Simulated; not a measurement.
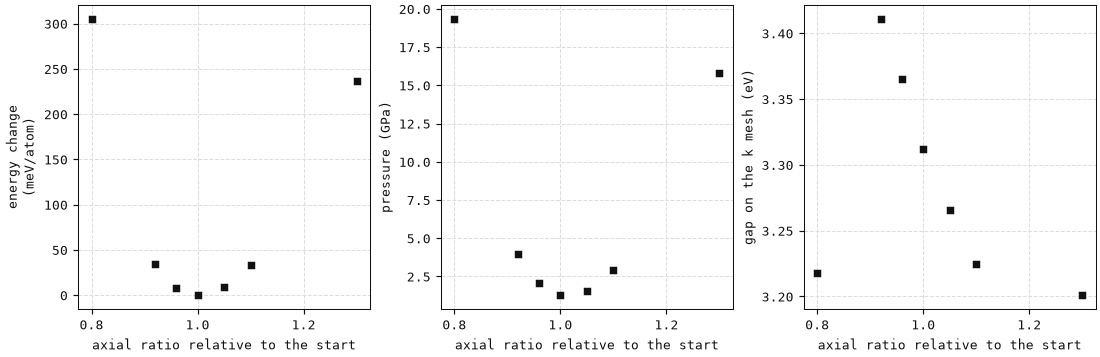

The plot gives the computed energy change, pressure and gap on the k mesh against relative axial ratio for MgO, space group P6_3/mmc (No. 194).

The given structure:
```
CELL_PARAMETERS angstrom
3.48638 0.00000 0.00000
-1.74319 3.01929 0.00000
0.00000 0.00000 4.17804
ATOMIC_POSITIONS crystal
Mg 0.66667 0.33333 0.75000
Mg 0.33333 0.66667 0.25000
O 0.66667 0.33333 0.25000
O 0.33333 0.66667 0.75000
```

Calculation: deformation of a crystal at fixed volume, lengths along the axis scaled against those across it, fractional coordinates fixed, by plane-wave density functional theory with PAW datasets, free energies less that of the undisturbed cell, pressure positive in compression; scalar-relativistic. Level: PBEsol, no spin polarisation.

- wave cutoff: 350 eV
- k mesh: 12×12×6
- occupations: Gaussian
- smearing width: 0.05 eV
- k shift: (0, 0, 0) (mesh steps)
- start: as given
- path: axial
- axis direction: (0, 0, 1) (Cartesian unit vector)

The points at relative axial ratio 0.85 and 1.20 are left out of the plot. What values does the calculation give there?

```tsv
axial ratio relative to the start	energy change (meV/atom)	pressure (GPa)	gap on the k mesh (eV)
0.85	146	10.8	3.388
1.20	117	8.1	3.180
```

Note: cutoff under the advised one; reference crystal is not relaxed; the atomic fractions, and in a volume scan the shape, are frozen while scaling, which makes layered, chain and framework solids too stiff.

Run times: 9 of the runs behind this (PBEsol single point; inputs of 4 atoms) took 2.4 to 2.5 s of wall time each (median 2.4 s), on one thread of Intel Xeon Platinum 8259CL (Skylake/Cascade Lake). Launch command: `dft run input.yaml --threads 1 --pin off --max-ram 2560MiB --backend cpu --events-out ev --progress --plain --runs-dir out`. The hosts were shared, so the times are rough. The program was a development build.
